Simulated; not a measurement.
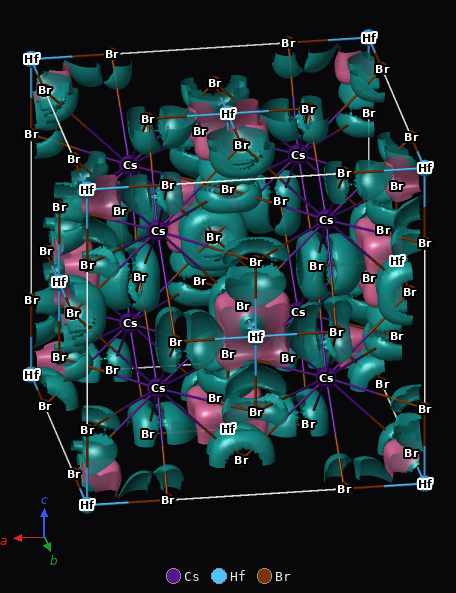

Figure 1: Cs$_{2}$HfBr$_{6}$. Deformation density (self-consistent density less superposed neutral spherical atoms): teal surfaces at +0.02 and pink ones at −0.02 e/Å³, in the conventional cell seen at an oblique angle (the regions close to the nuclei are left out). Cores are masked to 1.0 Å (Cs), 1.0 Å (Hf) and 0.8 Å (Br).

Space group Fm-3m. The cell comes from a database of computed structures, not from a measurement.

Computed with an electronic-structure code, DFT PBE, scalar-relativistic, plane waves, PAW.

Core electrons are frozen (PAW), so the fields are smoothed inside the atomic spheres.

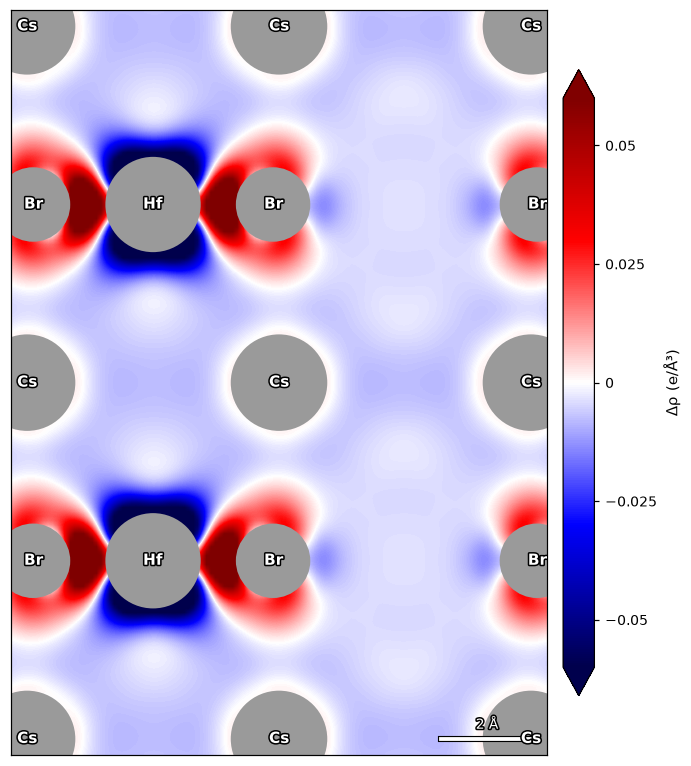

The same field as a map on the (011) plane of the conventional cell, with grey discs over the atomic cores.

Question: Describe the bonding charge.

Answer: Br–Hf (2.61 Å): Δρ is +0.09 e/Å³ at the midpoint.
Over the whole cell, outside the masked cores, the largest gain, 0.12 e/Å³, lies 1.0 Å from a bromine nucleus and 1.6 Å from a hafnium one, and the largest loss lies at the edge of the masked core of Hf.
In all about 0.17 e an atom is rearranged against the free atoms.
Bader charges: Cs +0.86, Hf +2.21 and Br −0.66 e.

Question: Does the calculation give a gap?

Answer: It is gapped, with a Kohn–Sham gap of 3.3 eV on the k-point mesh.

Cost of the run: 65 s on 1 thread of Arm Neoverse V2, with other jobs on the host, peak memory 0.63 GiB.
